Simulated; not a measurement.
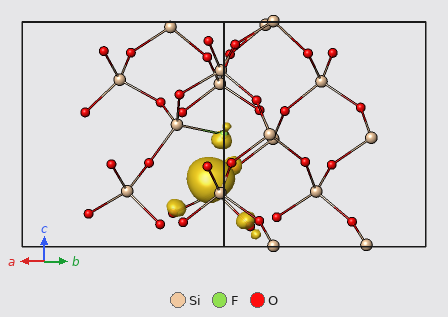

*F on an oxygen site in SiO2 (48-site supercell, relaxed). Density of the Kohn–Sham states between −0.89 and −0.75 eV from the Fermi level (set midway between the highest filled and lowest empty level), scaled to one electron: yellow surface at 0.1 1/Å³, in the supercell (defect at the centre) seen along [110].*

Host space group I-42d; k mesh 2×2×2, Gaussian smearing of 0.05 eV; spin-polarised. The whole host distorts in the relaxation (its database cell isn't a minimum at this level), so more than the defect changes. The F atom has relaxed 1.2 Å away from where it was put; distances are from its end position. Periodic copies of the defect are only 9.5 Å apart, so its states may overlap. The defect started at one place with small seeded moments; other sites and spin states weren't tried.

All numbers below come from an electronic-structure code, DFT PBE, scalar-relativistic, plane waves, PAW.

Core electrons are frozen (PAW), so the fields are smoothed inside the atomic spheres.

Is this a localised defect state, and where does it sit?

Answer. The state is localised: about 90 % of it stands above the even share that like atoms far from the site hold, and about 15 % lies on the two atoms within 1.9 Å of the site, out of 48. The largest shares are on one Si atom 2.6 Å from the site (35 %), the F atom at the site (15 %), one O atom 3.8 Å from the site (10 %) and one O atom 3.5 Å from the site (10 %).
- Shares are sums over atomic cells sized by the Bader volumes.
- Projected on a minimal set of atomic orbitals, a measure other than the cells, its character is Si 3p (35 %), Si 3s (30 %) and O 2p (25 %).
- The window holds 1 spin-orbital, filled, all of one spin.
- The perfect supercell's gap on this k mesh is 6.0 eV (semilocal functionals narrow gaps, and a coarse mesh can miss the band edges).

Run times: 56 s (state densities), 8.7 s (perfect supercell) and 3.7 min (neutral defect), on 4 threads of Arm Neoverse V1 (shared host).
